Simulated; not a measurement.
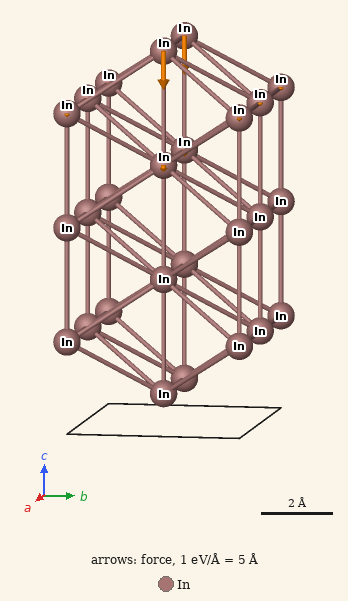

Starting geometry of a slab of composition In with the computed forces as orange arrows. A ball-and-stick model of the 2 × 1 repeat of the cell, outlined in the plane, without the vacuum, seen slightly off an axis.

The slab is the (1 0 0) face of In. The run lets the atoms move in a fixed cell, from this start: the (1 0 0) slab of In, cut from the database cell, not relaxed. 3 atoms are held fixed.

These are results of Kohn-Sham DFT of a periodic cell, PBEsol with D3(BJ), built-in PAW, not measurements.

The input:
```yaml
crystal:
  lattice:
    - [3.2523, 0.0, 0.0]
    - [0.0, 4.9479, 0.0]
    - [0.0, 0.0, 24.7569]
  atoms:
    - { symbol: In, position: [0.5, 0.5, 0.3029458454] }
    - { symbol: In, position: [0.0, 0.0, 0.3686305636] }
    - { symbol: In, position: [0.5, 0.5, 0.4343152818] }
    - { symbol: In, position: [0.0, 0.0, 0.5] }
    - { symbol: In, position: [0.5, 0.5, 0.5656847182] }
    - { symbol: In, position: [0.0, 0.0, 0.6313694364] }
    - { symbol: In, position: [0.5, 0.5, 0.6970541546] }
hamiltonian:
  xc: pbesol
  pseudopotentials: { kind: paw }
  dispersion: d3bj
kpoints:
  mp_grid: { grid: [8, 6, 1] }
scf:
  occupations: { method: fermi_dirac, width: 0.05 }
output:
  forces: true
  eigenvalues: true
relax:
  f_tol: 0.02
  max_steps: 40
  constraints: [{ sites: [0, 1, 2] }]
efield:
  axis: 3
  dipole_correction: true
  ramp_width: 0.04
```

Run as
```bash
dft run input.yaml --threads 4 --pin off --max-ram 11264MiB --backend cpu --events-out ev --progress --plain --runs-dir out
```

What follows when this structure is relaxed?

Answer. It isn't relaxed: the largest force vector, on an In atom, is 0.22 eV/Å. The final displacements follow the starting forces only in part (cosine between the two patterns 0.83). An In atom moves most: 0.49 Å along the normal (−c). The cell stays as it was. Near-neighbour distances that change, for instance: In–In 3.252 → 2.971 Å, In–In 3.252 → 3.043 Å, In–In 3.252 → 3.085 Å, In–In 3.378 → 3.301 Å. After 3 accepted moves (4 points after the start) the energy has fallen by 77.4 meV per cell of the calculation. Largest force component left free by the constraints: 0.22 eV/Å at the start, 0.02 eV/Å at the end. 1 step only repeated the SCF at the same geometry.

Run time: the PBEsol+D3(BJ) relaxation behind this (7 atoms in its input) took 46 s (wall time) on 4 threads of Arm Neoverse V2, with a peak memory of 0.96 GiB. The host was shared, so the time is rough. The program was a development build.
